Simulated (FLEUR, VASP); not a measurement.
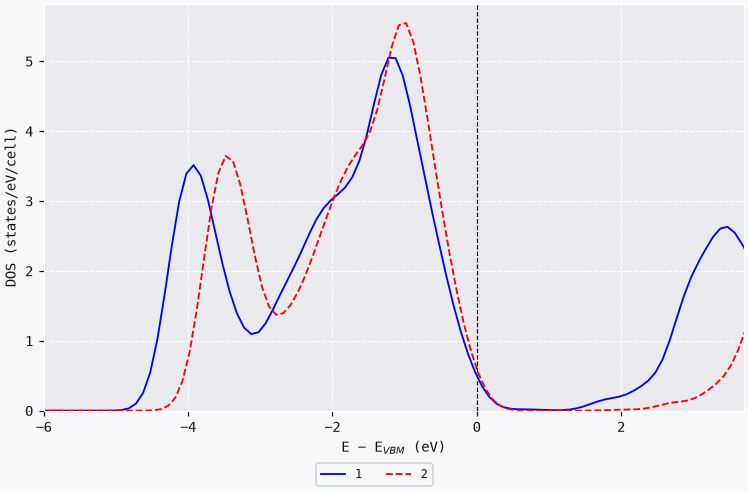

Total densities of states of wurtzite CdSe, space group P6_3mc, 4 atoms in the cell (a = 4.300 Å, c = 7.020 Å (hexagonal axes)), by two methods on the same cell. The DOS curves are built from the levels of the k mesh with Gaussians 0.55 eV wide, which also blur the band edges; ripples of that width can come from the mesh. Each is counted from its own valence-band top.

Q: Which curve is which? The methods: TB-mBJ (VASP), PBE (FLEUR).

A: 1 is PBE (FLEUR); 2 is TB-mBJ (VASP). PBE (FLEUR) gives a gap of 0.70 eV and TB-mBJ (VASP) gives a gap of 2.04 eV.

Settings. PBE (FLEUR): all-electron, no spin polarisation, no spin-orbit coupling, 7×7×4 k mesh, Fermi-Dirac smearing of 0.05 eV (FLEUR MaX-R8.1 (later development tree)). TB-mBJ (VASP): VASP PAW PBE potentials, release 64 (Cd, Se), no spin polarisation, no spin-orbit coupling, 8×8×4 k mesh, 520 eV cutoff, Gaussian smearing of 0.02 eV (VASP).

Gaps are the smallest over all k points computed. The two runs differ in program as well. Spin-orbit coupling is left out, which matters for Se. LDA, GGA and most meta-GGA functionals understate gaps. TB-mBJ (VASP): the PAW data sets were made with another functional. TB-mBJ (VASP): this is a model potential built to give gaps, with no total energy.

Wall times: PBE band structure in FLEUR, 2.6 min on one thread of Arm Neoverse V2. The times give a sense of scale, and aren't a controlled comparison. The hosts were shared with other jobs.
